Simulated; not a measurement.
# LuAs: band-structure calculation

LuAs (Fm-3m, 2 atoms in the cell), computed with DFT LDA, scalar-relativistic, plane waves, PAW, no spin polarisation.

The structure derives from a Materials Project entry. Figures and captions count atoms from 1; the log counts them from 0 in places.

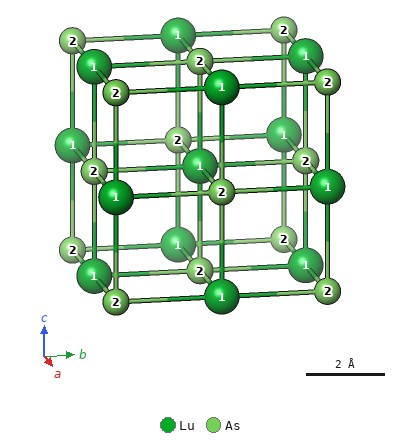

Fig. 1: The input geometry (ball-and-stick view of the cell 4 times as large as that of the calculation, set on its symmetry axes, seen slightly off an axis; atoms are numbered from 1 in the order of the input).

Summary

| quantity | value |
| --- | --- |
| outcome | converged |
| space group (tolerance 0.01 Å) | Fm-3m (225) |
| electrons treated | 40 |
| free energy | −19269.6683 eV |
| Fermi energy | 14.258 eV |
| gap on the k-point mesh | none (metallic) |
| pressure | −0.01 GPa |
| largest force (length of the vector) | under 0.001 eV/Å |
| hardware | 1 thread of Intel Xeon @ 2.50GHz (Skylake/Cascade Lake), 189 GiB of memory available, shared host |
| wall time | 49 s |
| peak memory | 0.43 GiB |

Input file
```yaml
crystal:
  lattice:
    - [0.0, 2.7737020839, 2.7737020839]
    - [2.7737020839, 0.0, 2.7737020839]
    - [2.7737020839, 2.7737020839, 0.0]
  atoms:
    - { symbol: Lu, position: [0.5, 0.5, 0.5] }
    - { symbol: As, position: [0.0, 0.0, 0.0] }
basis:
  ecutwfc: 420
kpoints:
  mp_grid: { grid: [12, 12, 12] }
  band_path:
    path:
      - [[0.0, 0.0, 0.0], [0.5, 0.0, 0.5], [0.625, 0.25, 0.625]]
      - [[0.375, 0.375, 0.75], [0.0, 0.0, 0.0], [0.5, 0.5, 0.5], [0.5, 0.25, 0.75], [0.5, 0.0, 0.5]]
    npoints: 14
hamiltonian:
  xc: lda
scf:
  occupations: { method: gaussian, width: 0.1 }
  n_extra_bands: 6
output:
  forces: true
  stress: true
  eigenvalues: true
  populations: true
  dos: { projected: true, de: 0.02, nscf_kmesh: { grid: [18, 18, 18] } }
  bader: true
```

Launch command:
```bash
dft run input.yaml --threads 1 --pin off --max-ram 2560MiB --backend cpu --events-out ev --progress --plain --runs-dir out
```

Output
```
Lu: projections on atomic orbitals take those of the free atom [Kr 4d10] 4f14 5s2 5p6 5d1 6s2, of charge +0.00 (hamiltonian.pseudopotentials.projection_atoms); the dataset's partial waves leave at most 5.1e-5 of an orbital's norm unspanned inside its sphere
scf.n_extra_bands = 6 over 20 filled bands (N_el = 40.0): the run solves 26 bands
Engine: dft, x86_64-unknown-linux-gnu
Pseudopotentials: kind: paw
Pseudopotential: Lu, paw, valence charge 25, recommended cutoff 420 eV (normal), Lu.paw
Pseudopotential: As, paw, valence charge 15, recommended cutoff 420 eV (normal), As.paw
Functional definition: SPW92
  exchange = slater_x
  correlation = pw_c
Crystal: 2 atoms, lattice volume = 42.679 Å³
Basis set: ecut = 420 eV, 869 PW (Γ)
Bands: 26, of which v1, the nominal top of the filled ones, is band 20 counted from 1 (19 counted from 0)
Symmetry: 48 space group operations
Space group: Fm-3m (ITA 225), of the structure as read, at distance tolerance 3.5e-5 Å
k-points: 72 of 1728
Non-local potential: Lu, projectors of the file, l = 0: 3, l = 1: 2, l = 2: 2, l = 3: 3
Non-local potential: As, projectors of the file, l = 0: 2, l = 1: 2, l = 2: 3, l = 3: 1
PAW form: soft (Blöchl's): semilocal exchange-correlation on the pseudo side does not see the compensation charge
PAW frozen core: Lu, regenerated for the run's functional, and the local potential with it (the file was generated under x = pbe(κ = 0.804, μ = 0.2195149727645171), c = pbe(β = 0.06672455060314922))
PAW frozen core: As, regenerated for the run's functional, and the local potential with it (the file was generated under x = pbe(κ = 0.804, μ = 0.2195149727645171), c = pbe(β = 0.06672455060314922))
PAW one-centre angular grid: Lu, 590 points (default); XC on 64 Gauss nodes
PAW one-centre angular grid: As, 590 points (default); XC on 64 Gauss nodes
Initial density: superposition of atomic densities (neutral atoms: chi_scale 0, normalization atom), corrected by the library's trained network
Initial wavefunctions: pseudopotential atomic-orbital guess
Functional: x = slater, c = lda
SCF iter   1: F=—  HF=-19269.671588 eV  |F-HF|=—  |Δ(HF+E_count)|=         —  Δρ=4.00e-3  dr2=3.36e-3  ethr=1.77e-3  ⟨swp⟩=5.3  Hψ=9100  notcnv=0
preconditioner: auto → none  [insulator: Δε(μ)=0.154 eV  Ē_g=20.728 eV  σ=0.100 eV  W_gap=0.60  n_scr=14 (ndim 8)  ℏωp=35.0 eV  f_vac=0.000  D(μ)=0.19/eV (n_scr^D=0)  ε∞_Penn≈3.9]
SCF iter   2: F=—  HF=-19269.668536 eV  |F-HF|=—  |Δ(HF+E_count)|=   3.05e-3  Δρ=2.07e-3  dr2=8.85e-4  ethr=8.40e-6  ⟨swp⟩=3.1  Hψ=4818  notcnv=0  defer=1
SCF iter   3: F=—  HF=-19269.668463 eV  |F-HF|=—  |Δ(HF+E_count)|=   7.26e-5  Δρ=1.01e-3  dr2=2.84e-4  ethr=2.21e-6  ⟨swp⟩=3.0  Hψ=3597  notcnv=0  defer=1
SCF iter   4: F=—  HF=-19269.668273 eV  |F-HF|=—  |Δ(HF+E_count)|=   1.90e-4  Δρ=1.92e-4  dr2=8.20e-6  ethr=7.09e-7  ⟨swp⟩=3.0  Hψ=3793  notcnv=0  defer=1
SCF iter   5: F=—  HF=-19269.668269 eV  |F-HF|=—  |Δ(HF+E_count)|=   3.66e-6  Δρ=5.84e-5  dr2=1.07e-6  ethr=2.05e-8  ⟨swp⟩=3.0  Hψ=3882  notcnv=0  defer=1
SCF iter   6: F=-19269.668269 eV  HF=-19269.668269 eV  |F-HF|=3.43e-9  |Δ(HF+E_count)|=   2.29e-7  Δρ=1.97e-5  dr2=4.76e-8  ethr=2.50e-10  ⟨swp⟩=9.6  Hψ=13318  notcnv=0
SCF 1 converged in 6 iterations: F = -19269.668269 eV  dr2 = 4.76e-8
  greatest PAW one-centre occupation: 0.999 electrons in one spin orbital (limit 2), on the As atom at site 1 (counted from 0), in its partial waves of l = 2
NSCF: frozen V_eff on 86 k-points
NSCF: frozen V_eff on 195 k-points
SCF converged after 6 iterations
Free energy (F): -19269.668269 eV
Harris-Foulkes:  -19269.668269 eV  (|F-HF|=3.43e-9)
Internal energy: -19269.667322 eV  (E = F + TS)
E sigma→0 (E₀):  -19269.667795 eV
Entropy (-TS):   -0.000947 eV (-0.474 meV/atom)
Fermi energy:    14.258373 eV
--- Per-component energies (eV) ---
  E_band       = -147.259522
  E_kinetic    = 528.063095
  E_local      = -8006.010088  (includes V_loc(G=0)·N_el)
  E_nonlocal   = -78.498248
  E_hartree    = 3589.368869
  E_xc         = -298.237438
  E_vxc        = -341.247018  (∫ρ·V_xc dr)
  E_paw        = -8890.015704  (= ΣΔE_a)
  E_vpaw       = 571.698886  (= ΣTr[D̂ρ^β])
  E_aug_tail   = 0.000037  (compensation charges beyond the density's cutoff)
  E_ewald      = -6118.731710
  E_core_change = 4.393865  (= ΣΔE_core)
  E_smearing   = -0.000947  (= −TS)
  E_closure    = 0.000000  (closes the sum)
  Σ components = -19269.668269   (vs F -19269.668269, Δ=0.00e0)
--- Forces (eV/Å), atoms counted from 1 ---
  atom   1  Lu     0.00000000    -0.00000000     0.00000000
  atom   2  As    -0.00000000     0.00000000    -0.00000000
  max |Σ_I F_I| component: 1.38e-28 eV/Å
--- Stress (GPa, compression-positive) ---
       -0.008021      -0.000000       0.000000
        0.000000      -0.008021      -0.000000
        0.000000       0.000000      -0.008021
  P = ⅓ Tr σ = -0.0080 GPa (-0.080 kbar)
--- Band table (eV; the first three rows and the last of 72) ---
  k-point 0: bands = ["-41.5252", "-20.3995", "-20.3995", "-20.3797", "-20.3797", "-20.3797", "-12.1944", "-12.1944", "-12.1944", "2.3888", "9.5553", "9.5553", "9.5553", "9.6036", "9.6593", "9.6593", "9.6593", "15.0959", "15.0959", "15.0959", "15.7221", "15.7221", "15.7221", "16.7421", "16.7421", "18.1624"]
  k-point 1: bands = ["-41.5248", "-20.3997", "-20.3997", "-20.3797", "-20.3797", "-20.3797", "-12.2074", "-12.1950", "-12.1950", "2.4866", "9.5513", "9.5595", "9.5595", "9.6053", "9.6564", "9.6564", "9.6594", "14.1194", "14.5163", "14.5163", "15.9348", "15.9348", "16.0951", "17.3729", "17.3729", "18.8157"]
  k-point 2: bands = ["-41.5238", "-20.4002", "-20.4002", "-20.3797", "-20.3794", "-20.3794", "-12.2425", "-12.1966", "-12.1966", "2.7685", "9.5391", "9.5719", "9.5719", "9.6098", "9.6490", "9.6490", "9.6597", "12.7343", "13.7020", "13.7020", "16.2954", "16.3059", "16.3059", "18.5911", "18.5911", "20.1504"]
  k-point 71: bands = ["-41.5181", "-20.4009", "-20.3984", "-20.3789", "-20.3789", "-20.3771", "-12.3030", "-12.3030", "-12.2566", "4.1319", "9.5726", "9.6106", "9.6106", "9.6343", "9.6343", "9.6443", "9.6582", "11.4608", "11.4608", "11.4962", "17.4107", "17.4107", "17.8546", "19.5721", "20.0247", "24.0275"]
--- Löwdin populations: 2 sites ---
  site symbol       q [e]
     0     Lu     24.6525
     1     As     15.3085
  spilling = 0.000977 (of n_electrons = 40.000000)
--- Bader charges: 2 sites ---
  site symbol  charge [e]  shift [e]
     0     Lu      1.5515     0.0002
     1     As     -1.5515     0.0002
  estimated error of the sums over rays = 6.0e-4 e
```

File bader_charges.tsv
```
# site	symbol	x_ang	y_ang	z_ang	partial_charge_e	electrons	volume_ang3	relative_density_drop	shared_charge_e	partial_wave_shift_e
# quadrature_error_electrons = 6.0e-4
0	Lu	2.7737	2.7737	2.7737	1.55151	69.44849	15.05	-	1.55151	0.00020
1	As	0.0000	0.0000	0.0000	-1.55151	34.55151	27.63	-	-1.55151	0.00020
```

File populations.tsv
```
# site	symbol	l	j	q
# orbitals = lowdin
# n_electrons = 40.000000
# spilling = 0.000977
# projection_atom_Lu: [Kr 4d10] 4f14 5s2 5p6 5d1 6s2
0	Lu	0_5S	-	1.982969
0	Lu	0_6S	-	0.430494
0	Lu	1_5P	-	5.987548
0	Lu	2_5D	-	2.263316
0	Lu	3_4F	-	13.988135
1	As	0_4S	-	1.479319
1	As	1_4P	-	3.833555
1	As	2_3D	-	9.995587
```

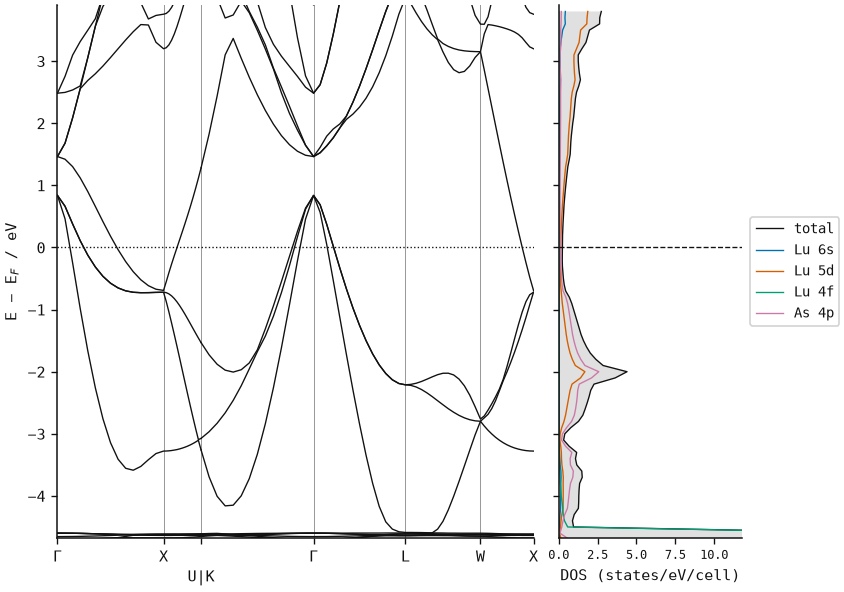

Fig. 2: Band structure along Γ–X–U|K–Γ–L–W–X and density of states (projected on Löwdin-orthogonalised atomic shells), with energies from the Fermi level. Bands cross the Fermi level: a metal at this level of theory.
